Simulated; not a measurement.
Na₃Cl

```
CELL_PARAMETERS angstrom
3.03884 0.00000 0.00000
0.00000 3.03884 0.00000
0.00000 0.00000 5.33304
ATOMIC_POSITIONS crystal
Na 0.00000 0.00000 0.50000
Na 0.50000 0.50000 0.76871
Na 0.50000 0.50000 0.23129
Cl 0.00000 0.00000 0.00000
```

Space group P4/mmm; a cell that goes back to a database of computed crystals (as listed there, or changed since), not necessarily the ambient phase; computed pressure about 54 GPa in this cell.

Computed with an electronic-structure code, DFT PBEsol, scalar-relativistic, plane waves, PAW.

> Predict the valence pseudo-density and electron localisation function between the atoms.

Na–Cl (2.67 Å): ρ is about 0.21 e/Å³ halfway; the ELF peaks at about 0.85 in the valence shell of Cl, 0.8 Å from its nucleus, and is about 0.30 at the midpoint.

> Does the calculation make it a metal, or give it a gap?

It is metallic or semimetallic at this level of theory: no gap opens.

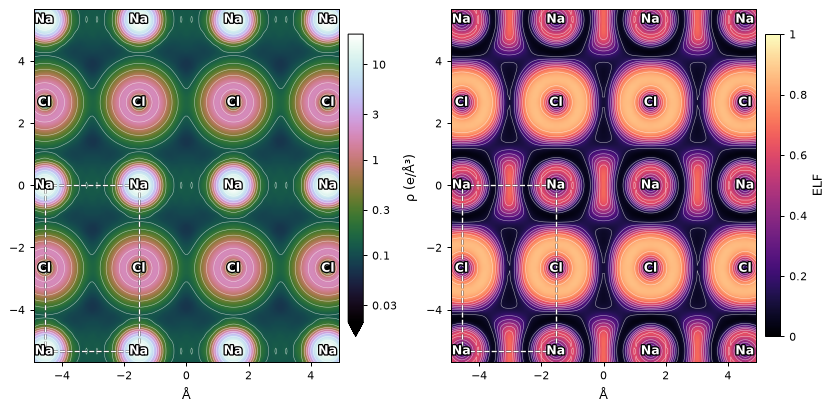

Computed valence pseudo-density and electron localisation function on the (100) plane of the conventional cell, in this order. 

In a PAW calculation such maps are meaningful between the atoms, not at the nuclei.

Cost: the PBEsol cell relaxation behind this (4 atoms in its input) needed 25 s on 2 threads of Intel Xeon at 2.7 GHz, with a peak memory of 0.47 GiB. Command: `dft run input.yaml --threads 2 --pin off --max-ram 5120MiB --backend cpu --events-out ev --progress --plain --runs-dir out`. The host was shared, and the program was a development build.
